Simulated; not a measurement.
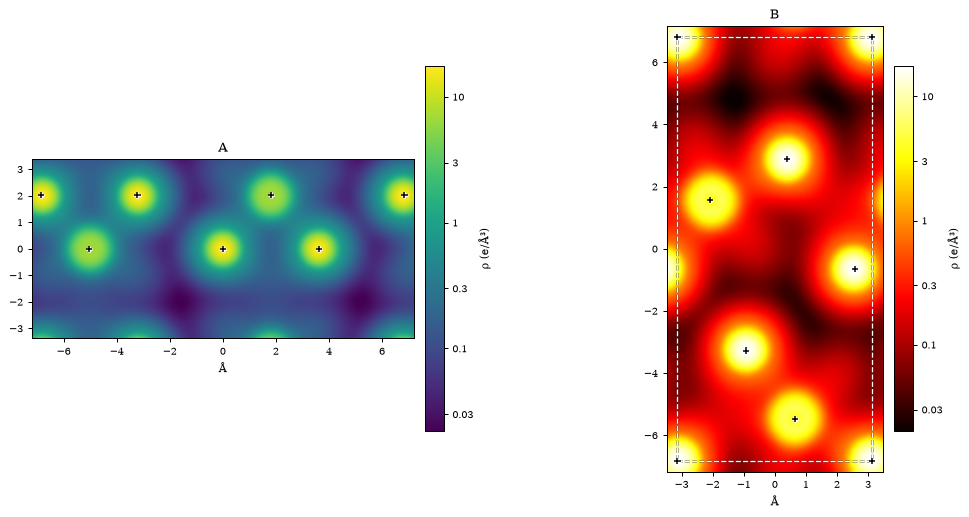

The valence electron density of 2 systems, each on a plane through atoms (crosses mark nuclei in the plane).

Computed with DFT PBE+D3(BJ), scalar-relativistic, plane waves, PAW.

System 1: Te2W, the (100) plane of the conventional cell. Space group Pmn2₁.

```
CELL_PARAMETERS angstrom
3.48331 0.00000 0.00000
0.00000 6.26426 0.00000
0.00000 0.00000 13.63493
ATOMIC_POSITIONS crystal
Te 0.50000 0.70880 0.90123
Te 0.00000 0.29120 0.40123
Te 0.00000 0.64183 0.66116
Te 0.50000 0.35817 0.16116
Te 0.50000 0.14488 0.61334
Te 0.00000 0.85512 0.11334
Te 0.00000 0.20235 0.85367
Te 0.50000 0.79765 0.35367
W 0.00000 0.45963 0.01546
W 0.50000 0.54037 0.51546
W 0.50000 0.10407 0.99934
W 0.00000 0.89593 0.49934
```

System 2: Te2Mo, the (110) plane of the conventional cell. Space group P6₃/mmc; computed without spin polarisation.

```cif
data_structure
_symmetry_space_group_name_H-M 'P 1'
_symmetry_Int_Tables_number 1
_cell_length_a 3.4966
_cell_length_b 3.4966
_cell_length_c 13.6994
_cell_angle_alpha 90.000
_cell_angle_beta 90.000
_cell_angle_gamma 120.000
_cell_volume 145.06
loop_
_atom_site_label
_atom_site_type_symbol
_atom_site_fract_x
_atom_site_fract_y
_atom_site_fract_z
_atom_site_occupancy
Te1 Te 0.33333 0.66667 0.61736 1
Te2 Te 0.66667 0.33333 0.11736 1
Te3 Te 0.33333 0.66667 0.88264 1
Te4 Te 0.66667 0.33333 0.38264 1
Mo1 Mo 0.33333 0.66667 0.25000 1
Mo2 Mo 0.66667 0.33333 0.75000 1
```

> Match each panel to its system.

Panel A is system 2, Te2Mo: the plane holds Te and Mo. Te–Mo (2.72 Å): ρ at the midpoint is about 0.45 e/Å³. Panel B is system 1, Te2W: the plane holds Te and W. Te–W (2.72 Å): the density is about 0.45 e/Å³ at the midpoint.

Of two timed runs behind this (PBE+D3(BJ) cell relaxation; inputs of 6 to 12 atoms), the shorter took 6.8 s of wall time and the longer 6.2 min, on 4 to 8 threads of Arm Neoverse V2 or Intel Xeon 6975P-C (Granite Rapids). Launch command of the longer: `dft run input.yaml --threads 8 --pin off --max-ram 22528MiB --backend cpu --events-out ev --progress --plain --runs-dir out`. The hosts were shared, so the times are rough. The program was a development build.
